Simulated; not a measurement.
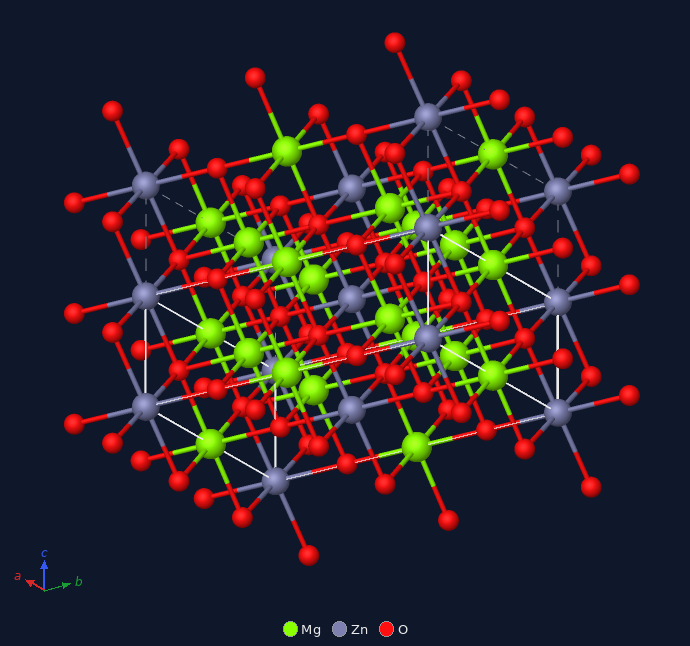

The figure gives a ball-and-stick picture of the atoms, viewed from a general direction. The conventional unit cell (solid box) is repeated to 1×1×2 cells. Some neighbours outside the box are added.

The box has a = 6.05 Å, b = 8.55 Å, c = 3.03 Å, α = 90.00°, β = 90.00°, γ = 90.00°.

Connected in the drawing: Mg–O up to 2.69 Å, O–Zn up to 2.44 Å (cut-off distances).

The composition is Mg3ZnO4.

Give the crystal system and centring.

Answer. Base-centred orthorhombic.

Name the space group.

Answer. Cmmm (No. 65), with Mg on 2b, Mg on 4f, Zn on 2a, O on 4i and O on 4h.

Describe the environment of the Zn atoms.

Answer. Each Zn has six O in an octahedral arrangement at about 2.2 Å.

It derives from a structure listed in the Materials Project. Earlier steps of the study may have refined or changed the cell and positions. A calculation with the program used it as input.

The PBE single point behind this (8 atoms in its input) took 1.5 s of wall time on 4 threads of Arm Neoverse V1, with a peak memory of 0.42 GiB. The host was shared with other jobs. The program was a development build.
